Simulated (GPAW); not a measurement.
# SmS (Fm-3m) in GPAW: equation of state

How stiff is SmS in PBE, and what volume does it want? The cell is scaled to several volumes.

All numbers are computed with GPAW 26.7.0; they aren't measurements. Logs are shortened: lines on timing, memory, paths and dates and some standing lists are left out, and cuts for length are marked. The log counts tension as positive stress, the text compression.

## Step 1: The crystal as given

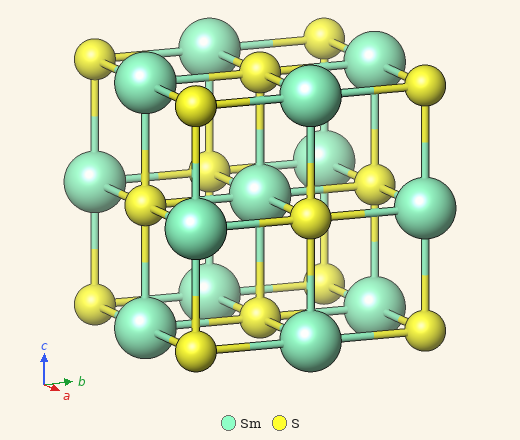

The structure, seen slightly off an axis (samarium green, sulfur yellow).

## Step 2: Equation of state, PBE, collinear spin, ferromagnetic start

run.py

```python
from ase.eos import EquationOfState
from ase.io import Trajectory, read
from ase.units import GPa
from gpaw import GPAW, PW

atoms = read('SmS.xyz')
atoms.set_initial_magnetic_moments([5.0, 0.0])

traj = Trajectory('eos.traj', 'w')
volumes, energies = [], []
for x in [0.94, 0.96, 0.98, 1.0, 1.02, 1.04, 1.06]:
    a = atoms.copy()
    a.set_cell(atoms.cell * x**(1 / 3), scale_atoms=True)
    calc = GPAW(mode=PW(800),
                xc='PBE',
                kpts={'size': (8, 8, 8), 'gamma': True},
                occupations={'name': 'fermi-dirac', 'width': 0.05},
                nbands=24,
                convergence={'density': 1e-05, 'energy': 1e-05},
                maxiter=150,
                txt=f'eos-{x:.2f}.txt')
    a.calc = calc
    energies.append(a.get_potential_energy(force_consistent=True))
    volumes.append(a.get_volume())
    p = -a.get_stress()[:3].mean() / GPa
    calc.write(f'eos-{x:.2f}.gpw')
    traj.write(a)
    print(f'{x:.2f} {volumes[-1]:10.4f} A^3 {energies[-1]:14.6f} eV {p:9.3f} GPa', flush=True)

v0, e0, B = EquationOfState(volumes, energies, eos='birchmurnaghan').fit()
print(f'V0 = {v0:.4f} A^3, E0 = {e0:.6f} eV, B0 = {B / GPa:.2f} GPa')
```

SmS.xyz

```xyz
2
Lattice="0.0000000000 2.9400000000 2.9400000000 2.9400000000 0.0000000000 2.9400000000 2.9400000000 2.9400000000 0.0000000000" Properties=species:S:1:pos:R:3 pbc="T T T"
Sm     2.9400000000      2.9400000000      2.9400000000
S      0.0000000000      0.0000000000      0.0000000000
```

Potentials or basis: GPAW PAW data sets (gpaw-data 1.2.1), pw.

Started as:

```bash
$ OMP_NUM_THREADS=1 python run.py
```

Output:

```text
__  _  _
 | _ |_)|_||  |
 |__||  | ||/\| - 26.7.0

Input parameters:
  mode=PW(ecut=800.0),
  convergence={'density': 1e-05, 'energy': 1e-05},
  kpts=MonkhorstPack(size=(8, 8, 8), gamma=True),
  maxiter=150,
  nbands=24,
  occupations=Occupations(name='fermi-dirac', width=0.05),
  xc=XC(name='PBE')

Diagonalizing LCAO Hamiltonian
Converting LCAO to pw mode

                Sm

       S

Atoms  # Å, Bohr magnetons
|   | symbol |        x |        y |        z |    initial magnetic moments |
|---|--------|----------|----------|----------|-----------------------------|
| 0 |     Sm | 2.879983 | 2.879983 | 2.879983 | ( 0.0000,  0.0000,  5.0000) |
| 1 |      S | 0.000000 | 0.000000 | 0.000000 | ( 0.0000,  0.0000,  0.0000) |

Unit cell  # Å
| periodic |        x |        y |        z |  lengths |    angles |
|----------|----------|----------|----------|----------|-----------|
|      yes | 0.000000 | 2.879983 | 2.879983 | 4.072911 | 60.000000 |
|      yes | 2.879983 | 0.000000 | 2.879983 | 4.072911 | 60.000000 |
|      yes | 2.879983 | 2.879983 | 0.000000 | 4.072911 | 60.000000 |

Number of symmetries: 48
Symmetry operations  # r_c * U_cc + t_c -> r_c
|    | kind |            matrix            |
|----|------|------------------------------|
|  0 |  σ   |  1, 0, 0,  1, 0,-1,  1,-1, 0 |
|  1 |  C2  |  1, 0, 0,  1,-1, 0,  1, 0,-1 |
|  2 |  E   |  1, 0, 0,  0, 1, 0,  0, 0, 1 |
|  3 |  σ   |  1, 0, 0,  0, 0, 1,  0, 1, 0 |
|  4 |  C4  |  1, 0,-1,  1, 0, 0,  1,-1, 0 |
|  5 |  S6  |  1, 0,-1,  1,-1, 0,  1, 0, 0 |
|  6 |  σ   |  1, 0,-1,  0, 1,-1,  0, 0,-1 |
|  7 |  C3  |  1, 0,-1,  0, 0,-1,  0, 1,-1 |
|  8 |  S6  |  1,-1, 0,  1, 0, 0,  1, 0,-1 |
|  9 |  C4  |  1,-1, 0,  1, 0,-1,  1, 0, 0 |
| 10 |  C3  |  1,-1, 0,  0,-1, 1,  0,-1, 0 |
| 11 |  σ   |  1,-1, 0,  0,-1, 0,  0,-1, 1 |
| 12 |  σ   |  0, 1, 0,  1, 0, 0,  0, 0, 1 |
| 13 |  C4  |  0, 1, 0,  0, 1,-1, -1, 1, 0 |
| 14 |  C3  |  0, 1, 0,  0, 0, 1,  1, 0, 0 |
| 15 |  S6  |  0, 1, 0, -1, 1, 0,  0, 1,-1 |
| 16 |  C2  |  0, 1,-1,  1, 0,-1,  0, 0,-1 |
| 17 |  σ   |  0, 1,-1,  0, 1, 0, -1, 1, 0 |
| 18 |  S4  |  0, 1,-1,  0, 0,-1,  1, 0,-1 |
| 19 |  C4  |  0, 1,-1, -1, 1, 0,  0, 1, 0 |
| 20 |  C3  |  0, 0, 1,  1, 0, 0,  0, 1, 0 |
| 21 |  σ   |  0, 0, 1,  0, 1, 0,  1, 0, 0 |
| 22 |  S6  |  0, 0, 1,  0,-1, 1, -1, 0, 1 |
| 23 |  C4  |  0, 0, 1, -1, 0, 1,  0,-1, 1 |
| 24 |  S4  |  0, 0,-1,  1, 0,-1,  0, 1,-1 |
| 25 |  C3  |  0, 0,-1,  0, 1,-1,  1, 0,-1 |
| 26 |  C2  |  0, 0,-1,  0,-1, 0, -1, 0, 0 |
| 27 |  S6  |  0, 0,-1, -1, 0, 0,  0,-1, 0 |
| 28 |  S4  |  0,-1, 1,  1,-1, 0,  0,-1, 0 |
| 29 |  C4  |  0,-1, 1,  0, 0, 1, -1, 0, 1 |
| 30 |  C2  |  0,-1, 1,  0,-1, 0,  1,-1, 0 |
| 31 |  σ   |  0,-1, 1, -1, 0, 1,  0, 0, 1 |
| 32 |  C3  |  0,-1, 0,  1,-1, 0,  0,-1, 1 |
| 33 |  S6  |  0,-1, 0,  0, 0,-1, -1, 0, 0 |
| 34 |  S4  |  0,-1, 0,  0,-1, 1,  1,-1, 0 |
| 35 |  C2  |  0,-1, 0, -1, 0, 0,  0, 0,-1 |
| 36 |  C2  | -1, 1, 0,  0, 1, 0,  0, 1,-1 |
| 37 |  S6  | -1, 1, 0,  0, 1,-1,  0, 1, 0 |
| 38 |  S4  | -1, 1, 0, -1, 0, 1, -1, 0, 0 |
| 39 |  C3  | -1, 1, 0, -1, 0, 0, -1, 0, 1 |
| 40 |  S6  | -1, 0, 1,  0, 0, 1,  0,-1, 1 |
| 41 |  C2  | -1, 0, 1,  0,-1, 1,  0, 0, 1 |
| 42 |  C3  | -1, 0, 1, -1, 1, 0, -1, 0, 0 |
| 43 |  S4  | -1, 0, 1, -1, 0, 0, -1, 1, 0 |
| 44 |  C2  | -1, 0, 0,  0, 0,-1,  0,-1, 0 |
| 45 |  i   | -1, 0, 0,  0,-1, 0,  0, 0,-1 |
| 46 |  σ   | -1, 0, 0, -1, 1, 0, -1, 0, 1 |
| 47 |  C2  | -1, 0, 0, -1, 0, 1, -1, 1, 0 |

BZ-sampling:
  Number of BZ points: 512
  Number of IBZ points: 29

  Monkhorst-Pack size: [8, 8, 8]
  Monkhorst-Pack shift: [0.0625, 0.0625, 0.0625]

K-points  # in reciprocal-cell coordinates
|     |                                coordinates |     weight |
|-----|--------------------------------------------|------------|
|   0 | (  0.00000000,   0.00000000,   0.00000000) | 0.00195312 |
|   1 | (  0.12500000,   0.12500000,   0.00000000) | 0.01171875 |
|   2 | (  0.12500000,   0.12500000,   0.12500000) | 0.01562500 |
|   3 | (  0.25000000,   0.12500000,   0.12500000) | 0.02343750 |
|   4 | (  0.25000000,   0.25000000,   0.00000000) | 0.01171875 |
|   5 | (  0.25000000,   0.25000000,   0.12500000) | 0.04687500 |
|   6 | (  0.25000000,   0.25000000,   0.25000000) | 0.01562500 |
|   7 | (  0.37500000,   0.25000000,  -0.37500000) | 0.04687500 |
|   8 | (  0.37500000,   0.25000000,   0.12500000) | 0.04687500 |
|   9 | (  0.37500000,   0.25000000,   0.25000000) | 0.04687500 |
| ... |                                            |            |
|  28 | (  0.50000000,   0.50000000,   0.50000000) | 0.00781250 |

Plane wave coefficients: 2477
Cutoff: 800.0 eV

Spin-components: 2 (collinear spins)
Bands:           24
Projectors:      13
Spin-degeneracy: 1
Datatype:        complex128

Density:
  Valence electrons: 22.0
  Components: 2
  Grid points: [27 27 27]
  Charge: 0.0  # |e|

Potential:
  Grid points: [27 27 27]

species:
  Sm:
    name:    Samarium
    Z:       62.0
    valence: 16
    core:    46
    charge:  0.0  # [|e|]
    compensation charges:
      type: gauss
      rc: 0.35  # [Å]
      lmax: 2
    cutoffs:
      filter: 1.17  # [Å]
      core: 1.94  # [Å]
    projectors
    | kind |    occ | energy [eV] | rcut [Å] |
    |------|--------|-------------|----------|
    |   5s |  2.000 |     -43.270 |    1.164 |
    |   6s |  2.000 |      -3.583 |    1.164 |
    |   5p |  6.000 |     -23.232 |    1.164 |
    |   6p |  0.000 |      -1.208 |    1.164 |
    |   5d |  0.000 |      -1.682 |    1.164 |
    |   4f |  6.000 |      -2.465 |    1.164 |
    |    d |        |      25.529 |    1.164 |
    |    f |        |      24.746 |    1.164 |

    Using partial waves for Sm as LCAO basis

  S:
    name:    Sulfur
    Z:       16.0
    valence: 6
    core:    10
    charge:  0.0  # [|e|]
    compensation charges:
      type: gauss
      rc: 0.24  # [Å]
      lmax: 2
    cutoffs:
      filter: 1.77  # [Å]
      core: 1.66  # [Å]
    projectors
    | kind |    occ | energy [eV] | rcut [Å] |
    |------|--------|-------------|----------|
    |   3s |  2.000 |     -17.254 |    0.974 |
    |   3p |  4.000 |      -7.008 |    0.979 |
    |    s |        |       9.957 |    0.974 |
    |    p |        |      20.203 |    0.979 |
    |    d |        |       0.000 |    0.900 |

    Using partial waves for S as LCAO basis

Reference energy: -294595.389615  # eV

eigensolver:
  PPCG
  Converge bands: occupied
  niter=2

density mixing:
  MSR1-Mixer
  Pratt-step length: 0.05
  Maximum mixing coefficient: 0.75
  Old densities: 10
  SVD Regularization: 0.005
  Good broyden scale: 1.0
  Trust region scale: 1.0
  Backstep threshold: 4.0
  History deletion threshold: 6.0
  Fourier metric: weight=20.0, sigma=0.015

occupation numbers:
  Fermi-Dirac:
    width: 0.0500  # eV

poisson solver:
  ecut: 6400.0  # eV

xc functional:
  name: PBE with 2 nearest neighbor stencil

convergence criteria:
- Maximum integral of absolute [dens]ity change: 1e-05 electrons / valence electron
- Maximum [total energy] change in last 3 cyles: 1e-05 eV / valence electron
- Maximum integral of absolute [eigenst]ate change: 4e-08 eV^2 / valence electron
maximum number of iterations: 150

SCF iterations
|iter     | |      energy | eigst |  dens |  magmom |
|---------|-|-------------|-------|-------|---------|
|iter:   1| |  -19.429993 | +0.02 |       |  +5.0078|
|iter:   2| |  -16.519180 | -1.06 | -0.56 |  +4.9444|
|iter:   3| |  -16.350164 | -2.10 | -1.08 |  +4.9850|
|iter:   4| |  -16.495099 | -1.61 | -1.12 |  +5.1992|
|iter:   5| |  -16.611964 | -2.67 | -1.06 |  +5.4205|
|iter:   6| |  -16.440330 | -2.14 | -1.13 |  +5.6329|
|iter:   7| |  -16.420501 | -2.13 | -1.47 |  +5.8402|
|iter:   8| |  -16.414059 | -3.73 | -1.74 |  +5.8841|
|iter:   9| |  -16.410659 | -3.62 | -1.99 |  +5.9068|
|iter:  10| |  -16.410773 | -5.17 | -2.81 |  +5.9071|
|iter:  11| |  -16.410881 | -5.74 | -3.16 |  +5.9092|
|iter:  12| |  -16.410874c| -7.14 | -3.78 |  +5.9102|
|iter:  13| |  -16.410877c| -7.60c| -4.38 |  +5.9107|
|iter:  14| |  -16.410877c| -7.69c| -4.86 |  +5.9109|
|iter:  15| |  -16.410877c| -8.61c| -5.64c|  +5.9109|

Converged in 15 steps
Energy contributions relative to reference atoms: (reference = -294595.389615)

Energy contributions:
  Kinetic:           0.916710
  Coulomb:          -1.987035
  Zero:              0.558562
  External:          0.000000
  Xc:              -15.849663
  Entropy:          -0.098902
  Spinorbit:         0.000000
  ----------------------------
  Free energy:     -16.460328
  Extrapolated:    -16.410877

dipole moment: (-18.445497, -18.445497, -18.445497)  # |e|*Ang

Total magnetic moment: (0.000000, 0.000000, 5.910918)

Local magnetic moments
|        x |        y |         z |
|----------|----------|-----------|
| 0.000000 | 0.000000 |  5.500562 |  # Sm   0
| 0.000000 | 0.000000 | -0.067633 |  # S    1

Fermi level: 9.259
Eigenvalues  # (at kpt = [0.000, 0.000, 0.000])
| band index |      eig [eV] | occ [0-1] |      eig [eV] | occ [0-1] |
|------------|---------------|-----------|---------------|-----------|
|          0 |       -30.641 |     1.000 |       -28.035 |     1.000 |
|        ... |               |           |               |           |
|          2 |       -10.148 |     1.000 |        -8.177 |     1.000 |
|          3 |       -10.148 |     1.000 |        -8.177 |     1.000 |
|          4 |        -4.465 |     1.000 |        -4.439 |     1.000 |
|          5 |         6.438 |     1.000 |         6.622 |     1.000 |
|          6 |         6.438 |     1.000 |         6.622 |     1.000 |
|          7 |         6.438 |     1.000 |         6.622 |     1.000 |
|          8 |         8.967 |     0.997 |        10.927 |     0.000 |
|          9 |         9.215 |     0.706 |        10.927 |     0.000 |
|         10 |         9.215 |     0.706 |        10.927 |     0.000 |
|         11 |         9.215 |     0.706 |        11.422 |     0.000 |
|         12 |         9.620 |     0.001 |        11.870 |     0.000 |
|         13 |         9.620 |     0.001 |        11.870 |     0.000 |
|         14 |         9.620 |     0.001 |        12.602 |     0.000 |
|         15 |        10.182 |     0.000 |        13.151 |     0.000 |
|         16 |        10.182 |     0.000 |        13.151 |     0.000 |
|         17 |        10.182 |     0.000 |        13.151 |     0.000 |
|        ... |               |           |               |           |
|         23 |        22.730 |     0.000 |        23.398 |     0.000 |

No gap
No difference between direct/indirect transitions

Stress tensor  # eV/Ang^3
|         x |         y |         z |
|-----------|-----------|-----------|
| -0.012360 | -0.000000 |  0.000000 |
| -0.000000 | -0.012360 |  0.000000 |
|  0.000000 |  0.000000 | -0.012360 |

# Writing to eos-0.94.gpw (mode='')
```

Run time: 9.7 min. Hardware: 1 thread of Arm Neoverse V2, shared host; peak memory 0.56 GiB.

Results:

| Quantity | Value |
| --- | --- |
| Equilibrium volume | 24.73 Å³/atom |
| Bulk modulus | 55 GPa |
| Pressure derivative of the bulk modulus | 4.2 |

Energy against volume, from the lowest point:
```
volume (Å³/atom)  energy (meV/atom)
          23.887               5.07
          24.396               0.63
          24.904               0.00
          25.412               2.84
          25.920               8.76
          26.429              17.47
          26.937              28.67
```

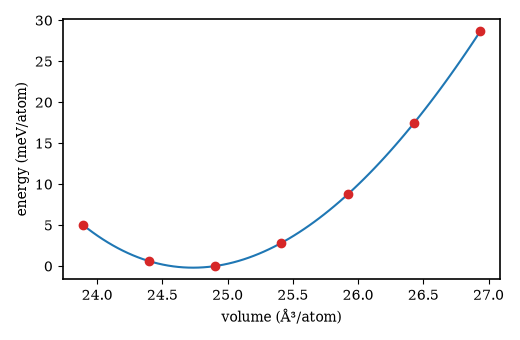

The points and the Birch-Murnaghan fit.

Caveat: one-centre terms of the f shell are cut off; the magnetic or orbital state may not be the lowest; spin-orbit coupling is left out, which moves the levels of the heavy elements; without U or exact exchange the open f shell lies at the Fermi level, which spoils levels, moments and volumes.
